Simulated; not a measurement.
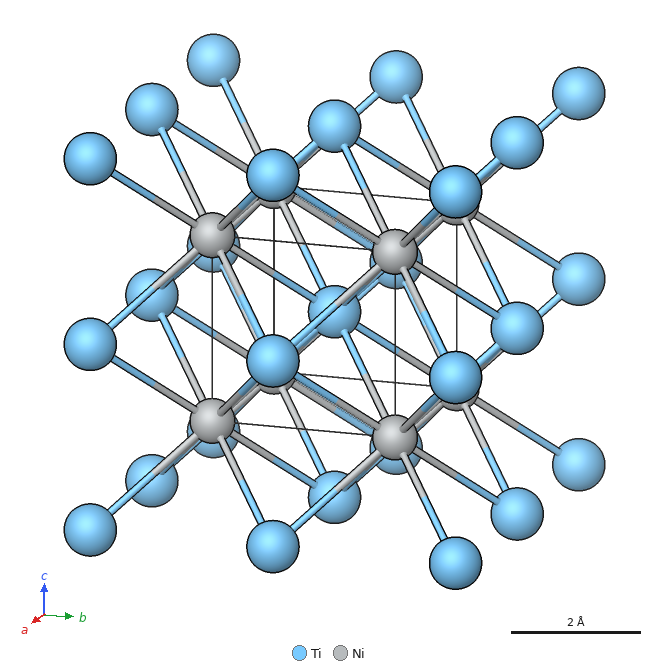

This ball-and-stick model is shown slightly off an axis. The edges of the conventional unit cell are marked. Periodic images bonded to atoms of the box are shown as well. Cell: a = 2.99 Å, b = 2.99 Å, c = 2.99 Å, α = 90.00°, β = 90.00°, γ = 90.00°.

It goes back to a structure listed in the Materials Project. Earlier steps of the study may have refined or changed the cell and positions. An electronic-structure calculation with the program was run on it.

**Give a description of the structure.**

Chemical formula TiNi. Space group: Pm-3m (No. 221). Lattice: primitive cubic. Its structure type: caesium chloride (CsCl, B2) type. The cell has 2 atoms, namely 1 Ti, 1 Ni. Each Ti is bonded to eight Ni in a cubic arrangement at about 2.6 Å. Each Ni has eight Ti in a cubic arrangement at about 2.6 Å. Not all metal-metal contacts are counted. The bonds build a three-dimensional framework.

Computed with DFT r2SCAN, scalar-relativistic, plane waves, PAW. Settings: 500 eV cutoff, k-points on a 14×14×14 grid, Gaussian smearing of 0.1 eV, no spin polarisation (a spin-restricted run, not always the ground state).

**Predict the gap.**

A metal: bands cross the Fermi level.

**What charge does Bader's analysis assign to each element?**

Ti +1.33 e; Ni -1.33 e.

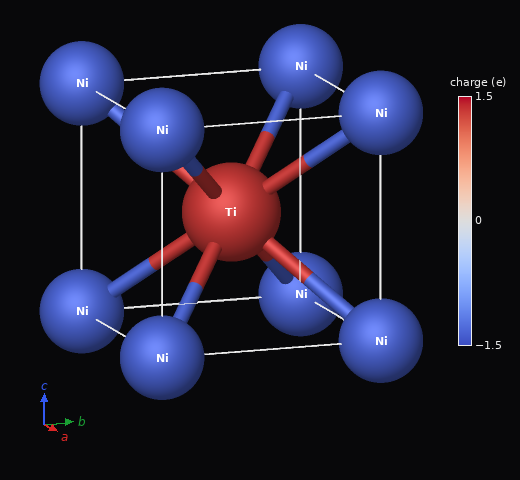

The atoms coloured by those charges. The run's cell of 2 atoms is drawn.

**Is the structure in equilibrium?**

Yes. All forces vanish to within 0.01 eV/Å. The pressure is 0.0 GPa, close to zero.

A run of the calculation behind this (2 atoms in its input, 2 SCF iterations) took 23 s of wall time on one thread of AMD EPYC 7B13 (Zen 3), with a peak memory of 0.5 GiB. Command: `dft run input.yaml --threads 1 --pin off --max-ram 2560MiB --backend cpu --events-out ev --progress --plain --runs-dir out`. The host was shared, so the time is rough. The program was a development build.
